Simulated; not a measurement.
Here is a crystal structure:

```xyz
4
Lattice="3.6470 0.0000 0.0000 0.0000 3.6470 0.0000 0.0000 0.0000 3.6470" Properties=species:S:1:pos:R:3 pbc="T T T"
Co    0.0000    0.0000    0.0000
Co    0.0000    1.8235    1.8235
Co    1.8235    0.0000    1.8235
Co    1.8235    1.8235    0.0000
```

**Before looking at a picture, describe the arrangement of atoms.**

The element is cobalt. The symmetry is that of Fm-3m (No. 225), on a face-centred cubic lattice. Its structure type: face-centred cubic (Cu type). The cell holds four atoms. Co is coordinated by twelve Co in a cuboctahedral arrangement at 2.58 Å. The bonds build a three-dimensional framework.

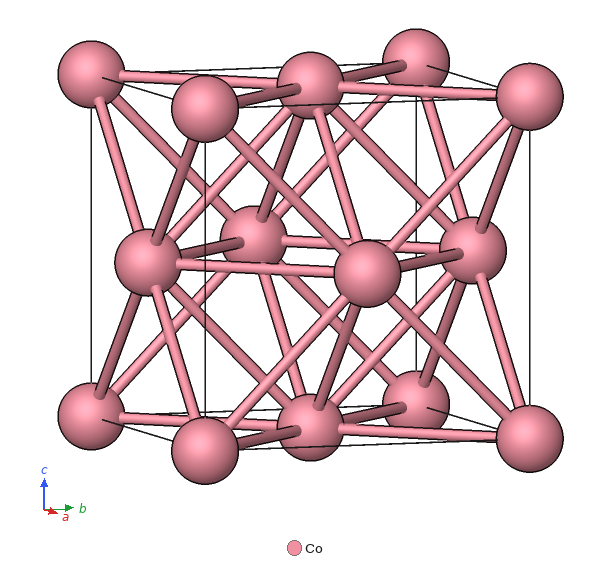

We look at a ball-and-stick model of the crystal slightly off an axis. The box is the conventional unit cell; atoms on or close to its faces, edges and corners are drawn wherever they repeat.

It goes back to a measured structure from the Crystallography Open Database. Earlier steps of the study may have refined or changed the cell and positions. The program was used for an electronic-structure calculation on it.

At this level of theory the cell isn't at rest (stretched, at -11 GPa), so its distances can differ from those at equilibrium, the more so the softer the solid.

The run behind this (2 atoms in its input) took 13 s of wall time on 4 threads of Intel Xeon Platinum 8488C (Sapphire Rapids), with a peak memory of 0.61 GiB. Launch command: `dft run input.yaml --threads 4 --pin off --max-ram 10240MiB --backend cpu --events-out ev --progress --plain --runs-dir out`. The host was shared, so the time is rough. The program was a development build.
